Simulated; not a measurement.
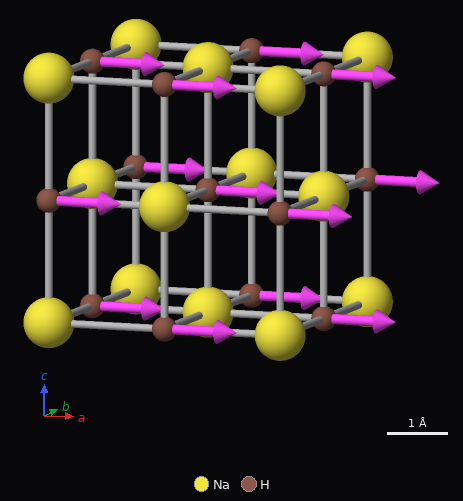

The lowest optical mode of a crystal of NaH relaxed at 25 GPa, space group Fm-3m (No. 225), at the zone centre. The pink arrows are the displacements of the atoms (eigenvector over the root of the mass), of arbitrary overall length and sign. A ball-and-stick model of the conventional cell (4 times the calculation's cell), seen slightly off an axis. Lengths and directions refer to the drawn axes.

Level of theory: DFT PBEsol, scalar-relativistic, plane waves, PAW. (plane-wave cutoff 420 eV; k-point mesh 10 × 10 × 10; occupations fixed; target pressure 25 GPa; no spin polarisation)

Frequencies are those without the non-analytic (LO–TO) term.

> Is this crystal at a minimum with respect to the drawn distortion?

Yes: this softest mode has a real frequency, and so have all others here. That speaks for this wave vector alone: the rest of the zone isn't judged here. This is the T₁u mode (triply degenerate; one member of the set is drawn) at 1011 cm⁻¹, the only optical level, infrared-active by symmetry. The Na atoms hardly move; the H sublattice moves as a whole against them, along a; it stretches short H–Na bonds (2.06 Å); the kinetic energy is shared as H 96 %, Na 4 %. Its infrared intensity is 47 (D/Å)²/amu for the set. The value is the transverse one; the longitudinal partner lies at 1269 cm⁻¹.

Timing: the PBEsol phonon run behind this took 10 s on one thread of Arm Neoverse N1, with a peak memory of 0.38 GiB. The command was `dft run input.yaml --threads 1 --pin off --max-ram 1228MiB --backend cpu --events-out ev --progress --plain --runs-dir out`. The host was shared, and the program was a development build.
